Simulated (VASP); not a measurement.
## SiSe₂: geometry relaxation (part 1 of 4)

SiSe₂ (6 atoms in the cell), computed with Kohn-Sham DFT of a periodic cell, LDA, VASP PAW LDA potentials, recommended, no spin polarisation (VASP 6.6.1).

The structure derives from an entry of the Crystallography Open Database.

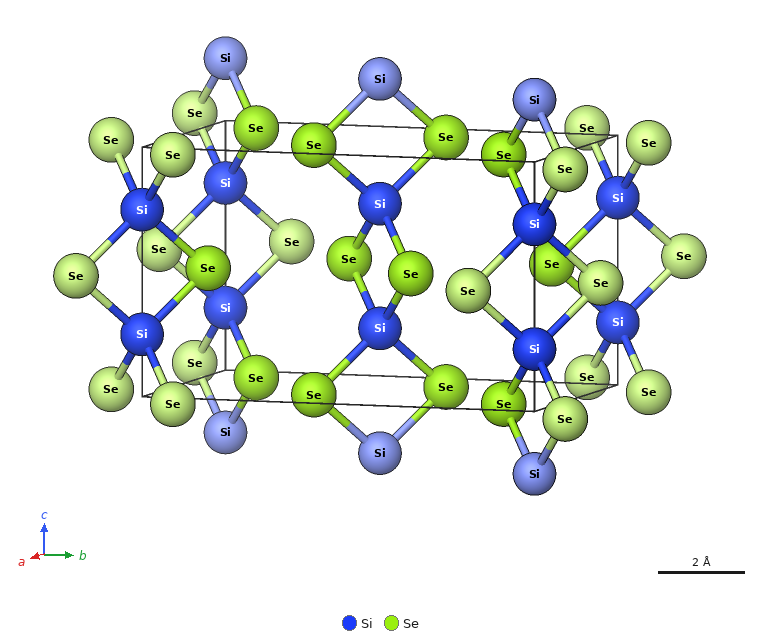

*The structure as given in the input (ball-and-stick view of the cell 2 times as large as that of the calculation, set on its symmetry axes, seen slightly off an axis; neighbours outside the cell are drawn fainter). An atom can appear more than once, as a periodic image.*

Near neighbours in the periodic cell (some may lie outside the picture): Si has 4 Se at 2.27 Å; Se has 2 Si at 2.27 Å.

## INCAR
```
SYSTEM = SiSe2
PREC     = Accurate       ! precision mode
ENCUT    = 600            ! plane-wave cutoff, eV
EDIFF    = 1E-6           ! SCF threshold, eV
ISMEAR   = 0              ! smearing method
SIGMA    = 0.03           ! smearing width, eV
LREAL    = .False.        ! projectors in reciprocal space
LASPH    = .True.         ! aspherical terms in the spheres
NELM     = 80             ! most SCF steps
ALGO     = Normal         ! electronic algorithm
ISIF     = 3              ! what is computed and relaxed
LWAVE    = .False.        ! write WAVECAR
LCHARG   = .False.        ! write CHGCAR
IBRION   = 2              ! ionic algorithm
NSW      = 90             ! ionic steps
EDIFFG   = -0.01          ! ionic threshold
KPAR     = 2
```

## KPOINTS
```
regular mesh
0
Gamma
  8 8 8
  0 0 0
```

## POSCAR
```
SiSe2
1.0
   -2.9990000000      4.8345000000      2.9255000000
    2.9990000000     -4.8345000000      2.9255000000
    2.9990000000      4.8345000000     -2.9255000000
Si Se
2 4
Direct
    0.7500000000      0.7500000000      0.0000000000
    0.2500000000      0.2500000000      0.0000000000
    0.1234200000      0.2116300000      0.3350500000
    0.8765800000      0.7883700000      0.6649500000
    0.6234200000      0.2883700000      0.9117900000
    0.3765800000      0.7116300000      0.0882100000
```

Launch command:
```bash
cat potpaw_LDA.64/Si/POTCAR potpaw_LDA.64/Se/POTCAR > POTCAR
mpirun -np 2 vasp_std > vasp.out
```

## OSZICAR
```
N       E                     dE             d eps       ncg     rms          rms(c)
DAV:   1     0.174898787976E+03    0.17490E+03   -0.13571E+04  3800   0.147E+03
DAV:   2    -0.158674643706E+02   -0.19077E+03   -0.18385E+03  5232   0.213E+02
DAV:   3    -0.310067836351E+02   -0.15139E+02   -0.15010E+02  4576   0.677E+01
DAV:   4    -0.313533214924E+02   -0.34654E+00   -0.34523E+00  4920   0.111E+01
DAV:   5    -0.313608453977E+02   -0.75239E-02   -0.75200E-02  4544   0.160E+00    0.103E+01
DAV:   6    -0.308659943066E+02    0.49485E+00   -0.57827E-01  4516   0.355E+00    0.582E+00
DAV:   7    -0.307272917454E+02    0.13870E+00   -0.52448E-01  4152   0.338E+00    0.890E-01
DAV:   8    -0.307235761348E+02    0.37156E-02   -0.46594E-02  4524   0.118E+00    0.352E-01
DAV:   9    -0.307236045948E+02   -0.28460E-04   -0.12115E-03  4960   0.205E-01    0.153E-01
DAV:  10    -0.307235963102E+02    0.82847E-05   -0.16655E-04  4536   0.725E-02    0.483E-02
DAV:  11    -0.307235982181E+02   -0.19079E-05   -0.32476E-05  4408   0.335E-02    0.181E-02
DAV:  12    -0.307235977425E+02    0.47563E-06   -0.45167E-06  4512   0.119E-02
   1 F= -.30723598E+02 E0= -.30723598E+02  d E =-.307236E+02
       N       E                     dE             d eps       ncg     rms          rms(c)
DAV:   1    -0.307363911325E+02   -0.12793E-01   -0.41621E-01  4016   0.334E+00    0.370E-01
DAV:   2    -0.307333578641E+02    0.30333E-02   -0.20996E-02  4512   0.771E-01    0.169E-01
DAV:   3    -0.307321671361E+02    0.11907E-02   -0.24270E-03  4280   0.243E-01    0.731E-02
DAV:   4    -0.307320489077E+02    0.11823E-03   -0.34139E-04  4476   0.917E-02    0.441E-02
DAV:   5    -0.307320428227E+02    0.60849E-05   -0.18073E-05  4420   0.252E-02    0.134E-02
DAV:   6    -0.307320425206E+02    0.30216E-06   -0.49892E-06  4432   0.113E-02
   2 F= -.30732043E+02 E0= -.30732043E+02  d E =-.844478E-02
       N       E                     dE             d eps       ncg     rms          rms(c)
DAV:   1    -0.307731923329E+02   -0.41150E-01   -0.28587E+00  4012   0.878E+00    0.977E-01
DAV:   2    -0.307522276468E+02    0.20965E-01   -0.14634E-01  4512   0.202E+00    0.439E-01
DAV:   3    -0.307440472224E+02    0.81804E-02   -0.16804E-02  4300   0.642E-01    0.194E-01
DAV:   4    -0.307432752369E+02    0.77199E-03   -0.23394E-03  4512   0.242E-01    0.121E-01
DAV:   5    -0.307432334215E+02    0.41815E-04   -0.12387E-04  4424   0.658E-02    0.396E-02
DAV:   6    -0.307432296748E+02    0.37467E-05   -0.40188E-05  4508   0.323E-02    0.111E-02
DAV:   7    -0.307432292378E+02    0.43696E-06   -0.22538E-06  3340   0.814E-03
   3 F= -.30743229E+02 E0= -.30743229E+02  d E =-.196315E-01
       N       E                     dE             d eps       ncg     rms          rms(c)
DAV:   1    -0.307637724657E+02   -0.20543E-01   -0.57519E-01  3844   0.371E+00    0.530E-01
DAV:   2    -0.307538755218E+02    0.98969E-02   -0.25404E-02  4112   0.856E-01    0.268E-01
DAV:   3    -0.307503966484E+02    0.34789E-02   -0.10534E-02  4032   0.469E-01    0.928E-02
DAV:   4    -0.307503294548E+02    0.67194E-04   -0.36715E-04  4784   0.108E-01    0.628E-02
DAV:   5    -0.307503050596E+02    0.24395E-04   -0.41714E-05  4428   0.371E-02    0.170E-02
DAV:   6    -0.307503054914E+02   -0.43178E-06   -0.37006E-06  4456   0.109E-02
   4 F= -.30750305E+02 E0= -.30750305E+02  d E =-.707625E-02
       N       E                     dE             d eps       ncg     rms          rms(c)
DAV:   1    -0.308459314229E+02   -0.95626E-01   -0.37339E+00  3808   0.952E+00    0.138E+00
DAV:   2    -0.307815998530E+02    0.64332E-01   -0.16742E-01  4088   0.219E+00    0.684E-01
DAV:   3    -0.307592122614E+02    0.22388E-01   -0.68025E-02  3964   0.120E+00    0.244E-01
DAV:   4    -0.307587874585E+02    0.42480E-03   -0.24817E-03  4704   0.282E-01    0.169E-01
DAV:   5    -0.307586249165E+02    0.16254E-03   -0.26077E-04  4440   0.929E-02    0.483E-02
DAV:   6    -0.307586271164E+02   -0.21998E-05   -0.23548E-05  4660   0.271E-02    0.148E-02
DAV:   7    -0.307586266048E+02    0.51155E-06   -0.17552E-06  2840   0.785E-03
   5 F= -.30758627E+02 E0= -.30758627E+02  d E =-.153974E-01
       N       E                     dE             d eps       ncg     rms          rms(c)
DAV:   1    -0.307632451065E+02   -0.46180E-02   -0.15014E-01  3812   0.192E+00    0.229E-01
DAV:   2    -0.307623690143E+02    0.87609E-03   -0.67931E-03  4224   0.472E-01    0.962E-02
DAV:   3    -0.307619322236E+02    0.43679E-03   -0.87863E-04  4244   0.150E-01    0.484E-02
DAV:   4    -0.307618846209E+02    0.47603E-04   -0.18054E-04  4500   0.668E-02    0.220E-02
DAV:   5    -0.307618822920E+02    0.23289E-05   -0.72896E-06  4632   0.163E-02    0.105E-02
DAV:   6    -0.307618821694E+02    0.12260E-06   -0.18512E-06  2852   0.747E-03
   6 F= -.30761882E+02 E0= -.30761882E+02  d E =-.325556E-02
       N       E                     dE             d eps       ncg     rms          rms(c)
DAV:   1    -0.307811841711E+02   -0.19302E-01   -0.13586E+00  3800   0.577E+00    0.685E-01
DAV:   2    -0.307732175473E+02    0.79666E-02   -0.62049E-02  4212   0.142E+00    0.288E-01
DAV:   3    -0.307692520748E+02    0.39655E-02   -0.81266E-03  4220   0.459E-01    0.144E-01
DAV:   4    -0.307688489583E+02    0.40312E-03   -0.15921E-03  4484   0.200E-01    0.687E-02
DAV:   5    -0.307688276387E+02    0.21320E-04   -0.63219E-05  4736   0.478E-02    0.336E-02
DAV:   6    -0.307688261051E+02    0.15337E-05   -0.19598E-05  4496   0.231E-02    0.904E-03
DAV:   7    -0.307688257769E+02    0.32812E-06   -0.24258E-06  3132   0.821E-03
   7 F= -.30768826E+02 E0= -.30768826E+02  d E =-.101992E-01
       N       E                     dE             d eps       ncg     rms          rms(c)
DAV:   1    -0.308198136854E+02   -0.50988E-01   -0.54693E+00  3800   0.116E+01    0.137E+00
DAV:   2    -0.307873036098E+02    0.32510E-01   -0.25259E-01  4244   0.285E+00    0.577E-01
DAV:   3    -0.307711555219E+02    0.16148E-01   -0.33631E-02  4196   0.941E-01    0.283E-01
DAV:   4    -0.307696579496E+02    0.14976E-02   -0.62779E-03  4512   0.400E-01    0.146E-01
DAV:   5    -0.307695716506E+02    0.86299E-04   -0.24316E-04  4592   0.940E-02    0.738E-02
DAV:   6    -0.307695619053E+02    0.97453E-05   -0.91524E-05  4504   0.496E-02    0.188E-02
DAV:   7    -0.307695603916E+02    0.15137E-05   -0.12535E-05  4384   0.182E-02    0.478E-03
DAV:   8    -0.307695603517E+02    0.39910E-07   -0.65502E-07  2748   0.545E-03
   8 F= -.30769560E+02 E0= -.30769560E+02  d E =-.109337E-01
       N       E                     dE             d eps       ncg     rms          rms(c)
DAV:   1    -0.307818654999E+02   -0.12305E-01   -0.11607E+00  3800   0.534E+00    0.644E-01
DAV:   2    -0.307753022660E+02    0.65632E-02   -0.52091E-02  4224   0.131E+00    0.280E-01
DAV:   3    -0.307718953791E+02    0.34069E-02   -0.62049E-03  4200   0.400E-01    0.139E-01
DAV:   4    -0.307714546093E+02    0.44077E-03   -0.15733E-03  4464   0.195E-01    0.573E-02
DAV:   5    -0.307714385814E+02    0.16028E-04   -0.74121E-05  4472   0.516E-02    0.243E-02
DAV:   6    -0.307714383605E+02    0.22094E-06   -0.17247E-05  4476   0.216E-02    0.833E-03
DAV:   7    -0.307714380496E+02    0.31086E-06   -0.21760E-06  3124   0.787E-03
   9 F= -.30771438E+02 E0= -.30771438E+02  d E =-.128114E-01
       N       E                     dE             d eps       ncg     rms          rms(c)
DAV:   1    -0.307714660978E+02   -0.27737E-04   -0.31306E-03  3820   0.278E-01    0.336E-02
DAV:   2    -0.307714483010E+02    0.17797E-04   -0.14148E-04  4272   0.681E-02    0.139E-02
DAV:   3    -0.307714391000E+02    0.92010E-05   -0.17570E-05  4164   0.213E-02    0.689E-03
DAV:   4    -0.307714380449E+02    0.10550E-05   -0.39408E-06  4272   0.983E-03    0.319E-03
DAV:   5    -0.307714379962E+02    0.48741E-07   -0.15401E-07  2080   0.252E-03
  10 F= -.30771438E+02 E0= -.30771438E+02  d E =-.128114E-01
       N       E                     dE             d eps       ncg     rms          rms(c)
DAV:   1    -0.307724034277E+02   -0.96538E-03   -0.14340E-02  3908   0.595E-01    0.930E-02
DAV:   2    -0.307720869229E+02    0.31650E-03   -0.57773E-04  4408   0.127E-01    0.494E-02
DAV:   3    -0.307719739232E+02    0.11300E-03   -0.38446E-04  4312   0.893E-02    0.155E-02
DAV:   4    -0.307719728726E+02    0.10506E-05   -0.11938E-05  4744   0.199E-02    0.101E-02
DAV:   5    -0.307719720058E+02    0.86678E-06   -0.14915E-06  2872   0.704E-03
  11 F= -.30771972E+02 E0= -.30771972E+02  d E =-.534010E-03
       N       E                     dE             d eps       ncg     rms          rms(c)
DAV:   1    -0.307737901863E+02   -0.18173E-02   -0.47531E-02  3900   0.108E+00    0.168E-01
DAV:   2    -0.307727424068E+02    0.10478E-02   -0.19142E-03  4404   0.232E-01    0.893E-02
DAV:   3    -0.307723683501E+02    0.37406E-03   -0.12736E-03  4320   0.162E-01    0.282E-02
DAV:   4    -0.307723648662E+02    0.34839E-05   -0.39705E-05  4792   0.362E-02    0.184E-02
DAV:   5    -0.307723620620E+02    0.28042E-05   -0.55580E-06  4432   0.128E-02    0.667E-03
DAV:   6    -0.307723620713E+02   -0.92716E-08   -0.52177E-07  2820   0.410E-03
  12 F= -.30772362E+02 E0= -.30772362E+02  d E =-.924075E-03
       N       E                     dE             d eps       ncg     rms          rms(c)
DAV:   1    -0.307726895054E+02   -0.32744E-03   -0.65364E-03  3852   0.415E-01    0.469E-02
DAV:   2    -0.307726510211E+02    0.38484E-04   -0.23399E-04  4548   0.933E-02    0.223E-02
DAV:   3    -0.307726299975E+02    0.21024E-04   -0.45029E-05  4824   0.352E-02    0.862E-03
DAV:   4    -0.307726282561E+02    0.17414E-05   -0.66687E-06  4488   0.144E-02    0.378E-03
DAV:   5    -0.307726280814E+02    0.17471E-06   -0.58983E-07  2656   0.429E-03
  13 F= -.30772628E+02 E0= -.30772628E+02  d E =-.266010E-03
       N       E                     dE             d eps       ncg     rms          rms(c)
DAV:   1    -0.307736353159E+02   -0.10071E-02   -0.58750E-02  3828   0.124E+00    0.142E-01
DAV:   2    -0.307732876656E+02    0.34765E-03   -0.21033E-03  4540   0.280E-01    0.668E-02
DAV:   3    -0.307730983945E+02    0.18927E-03   -0.40400E-04  4828   0.106E-01    0.257E-02
DAV:   4    -0.307730824897E+02    0.15905E-04   -0.59827E-05  4676   0.430E-02    0.112E-02
DAV:   5    -0.307730809999E+02    0.14898E-05   -0.61661E-06  4616   0.127E-02    0.462E-03
DAV:   6    -0.307730809398E+02    0.60133E-07   -0.42061E-07  2800   0.407E-03
  14 F= -.30773081E+02 E0= -.30773081E+02  d E =-.718868E-03
       N       E                     dE             d eps       ncg     rms          rms(c)
DAV:   1    -0.307732088881E+02   -0.12789E-03   -0.92298E-03  3852   0.493E-01    0.559E-02
DAV:   2    -0.307731538491E+02    0.55039E-04   -0.33071E-04  4544   0.111E-01    0.265E-02
DAV:   3    -0.307731240351E+02    0.29814E-04   -0.64285E-05  4820   0.421E-02    0.102E-02
DAV:   4    -0.307731215659E+02    0.24693E-05   -0.94520E-06  4620   0.171E-02    0.448E-03
DAV:   5    -0.307731213097E+02    0.25615E-06   -0.82448E-07  2748   0.510E-03
  15 F= -.30773121E+02 E0= -.30773121E+02  d E =-.759238E-03
       N       E                     dE             d eps       ncg     rms          rms(c)
DAV:   1    -0.307735380121E+02   -0.41645E-03   -0.10977E-02  3904   0.535E-01    0.603E-02
DAV:   2    -0.307734464772E+02    0.91535E-04   -0.27653E-04  4512   0.966E-02    0.319E-02
DAV:   3    -0.307734019948E+02    0.44482E-04   -0.10274E-04  4580   0.523E-02    0.782E-03
DAV:   4    -0.307734020414E+02   -0.46628E-07   -0.83989E-06  4580   0.158E-02
  16 F= -.30773402E+02 E0= -.30773402E+02  d E =-.280732E-03
       N       E                     dE             d eps       ncg     rms          rms(c)
DAV:   1    -0.307751771344E+02   -0.17751E-02   -0.98467E-02  3880   0.160E+00    0.181E-01
DAV:   2    -0.307743543501E+02    0.82278E-03   -0.24667E-03  4496   0.289E-01    0.957E-02
DAV:   3    -0.307739536023E+02    0.40075E-03   -0.92901E-04  4572   0.157E-01    0.235E-02
DAV:   4    -0.307739539302E+02   -0.32789E-06   -0.75708E-05  4580   0.476E-02    0.159E-02
DAV:   5    -0.307739533334E+02    0.59679E-06   -0.40538E-06  4028   0.104E-02
  17 F= -.30773953E+02 E0= -.30773953E+02  d E =-.832024E-03
       N       E                     dE             d eps       ncg     rms          rms(c)
DAV:   1    -0.307785541227E+02   -0.46002E-02   -0.39199E-01  3880   0.319E+00    0.359E-01
DAV:   2    -0.307752973231E+02    0.32568E-02   -0.97431E-03  4488   0.577E-01    0.191E-01
DAV:   3    -0.307737018094E+02    0.15955E-02   -0.36947E-03  4584   0.314E-01    0.461E-02
DAV:   4    -0.307737029309E+02   -0.11215E-05   -0.30237E-04  4580   0.953E-02    0.315E-02
DAV:   5    -0.307737005269E+02    0.24041E-05   -0.17078E-05  5152   0.209E-02    0.123E-02
DAV:   6    -0.307737006901E+02   -0.16325E-06   -0.17905E-06  2896   0.820E-03
  18 F= -.30773701E+02 E0= -.30773701E+02  d E =-.579380E-03
       N       E                     dE             d eps       ncg     rms          rms(c)
DAV:   1    -0.307761794783E+02   -0.24790E-02   -0.17157E-01  3868   0.212E+00    0.240E-01
DAV:   2    -0.307747622188E+02    0.14173E-02   -0.42982E-03  4472   0.381E-01    0.126E-01
DAV:   3    -0.307740710812E+02    0.69114E-03   -0.15439E-03  4604   0.204E-01    0.305E-02
DAV:   4    -0.307740706503E+02    0.43092E-06   -0.13156E-04  4600   0.625E-02    0.206E-02
DAV:   5    -0.307740697000E+02    0.95026E-06   -0.66966E-06  5028   0.133E-02
  19 F= -.30774070E+02 E0= -.30774070E+02  d E =-.948390E-03
       N       E                     dE             d eps       ncg     rms          rms(c)
DAV:   1    -0.307745124187E+02   -0.44177E-03   -0.15348E-02  3828   0.631E-01    0.664E-02
DAV:   2    -0.307744194682E+02    0.92950E-04   -0.40328E-04  4588   0.117E-01    0.345E-02
DAV:   3    -0.307743699354E+02    0.49533E-04   -0.92988E-05  4792   0.527E-02    0.808E-03
DAV:   4    -0.307743695365E+02    0.39889E-06   -0.10738E-05  4584   0.177E-02    0.518E-03
DAV:   5    -0.307743694310E+02    0.10554E-06   -0.34376E-07  2600   0.341E-03
  20 F= -.30774369E+02 E0= -.30774369E+02  d E =-.299731E-03
       N       E                     dE             d eps       ncg     rms          rms(c)
DAV:   1    -0.307761736743E+02   -0.18041E-02   -0.13907E-01  3832   0.190E+00    0.199E-01
DAV:   2    -0.307753327451E+02    0.84093E-03   -0.36695E-03  4604   0.354E-01    0.104E-01
DAV:   3    -0.307748843660E+02    0.44838E-03   -0.84319E-04  4788   0.159E-01    0.247E-02
DAV:   4    -0.307748807507E+02    0.36152E-05   -0.98365E-05  4588   0.536E-02    0.157E-02
DAV:   5    -0.307748799391E+02    0.81159E-06   -0.38427E-06  3944   0.104E-02
  21 F= -.30774880E+02 E0= -.30774880E+02  d E =-.810239E-03
       N       E                     dE             d eps       ncg     rms          rms(c)
DAV:   1    -0.307750735746E+02   -0.19282E-03   -0.16538E-02  3868   0.655E-01    0.681E-02
DAV:   2    -0.307749718245E+02    0.10175E-03   -0.43629E-04  4608   0.122E-01    0.356E-02
DAV:   3    -0.307749182377E+02    0.53587E-04   -0.10309E-04  4784   0.553E-02    0.860E-03
DAV:   4    -0.307749178676E+02    0.37007E-06   -0.11867E-05  4568   0.187E-02    0.554E-03
DAV:   5    -0.307749177612E+02    0.10645E-06   -0.39967E-07  2724   0.369E-03
  22 F= -.30774918E+02 E0= -.30774918E+02  d E =-.848061E-03
       N       E                     dE             d eps       ncg     rms          rms(c)
DAV:   1    -0.307751901595E+02   -0.27229E-03   -0.13348E-02  3800   0.575E-01    0.637E-02
DAV:   2    -0.307751428706E+02    0.47289E-04   -0.39332E-04  4452   0.122E-01    0.298E-02
DAV:   3    -0.307751118851E+02    0.30986E-04   -0.56458E-05  4716   0.408E-02    0.123E-02
```

Run time: the LDA cell relaxation behind this (6 atoms in its input) took 50 min of wall time on 2 MPI ranks of Intel Xeon 6975P-C (Granite Rapids). The host was shared with other jobs.
